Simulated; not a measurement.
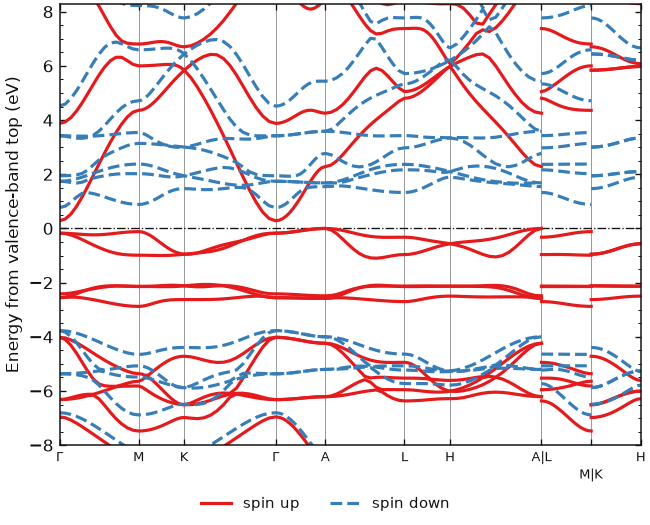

Band structure. Energies are counted from the top of the valence band.

Question: Which system does the plot belong to?
A. C, space group P6_3/mmc (No. 194), 8 atoms in the cell (a = 2.522 Å, c = 8.237 Å (hexagonal axes)); revPBE
B. bcc W, space group Im-3m, 1 atom in the primitive cell (cubic a = 3.165 Å); r2SCAN
C. MnH2O2, space group P-3m1 (No. 164), 5 atoms in the cell (a = 3.250 Å, c = 4.480 Å (hexagonal axes)); PBE
D. rocksalt KBr, space group Fm-3m (No. 225), 2 atoms in the primitive cell (cubic a = 6.600 Å); r2SCAN+SOC

Answer: C. A semiconductor. The gap along this path is 0.28 eV and indirect, from the valence-band top at A to the conduction-band bottom at Γ; the smallest direct gap within one spin is 0.46 eV, at Γ. The top filled level has spin up and the bottom empty one spin up. A hexagonal (primitive) lattice: the path Γ–M–K–Γ–A–L–H–A|L–M|K–H runs through the special points of its Brillouin zone.

Computed with an electronic-structure code: PBE, built-in PAW, collinear spin, ferromagnetic start, no spin-orbit coupling, 9×9×6 k mesh, 420 eV cutoff, Fermi-Dirac smearing of 0.05 eV.

The run ends ferromagnetic, with 5.00 μB a cell. A cell with one magnetic atom can't hold antiferromagnetic order, which such compounds often take. LDA, GGA and most meta-GGA functionals understate gaps. The cell is at 11 GPa in this functional.

Wall time of the runs: revPBE band structure (8 atoms), 4.1 s on 2 threads; PBE band structure (5 atoms), 10 s on 2 threads; r2SCAN band structure with spin-orbit coupling (2 atoms), 16 s on 2 threads; r2SCAN band structure, 19 s on one thread. They ran on various Arm Neoverse and Intel Xeon processors. Each time covers all that its run computed. The hosts were shared with other jobs. The program was a development build.
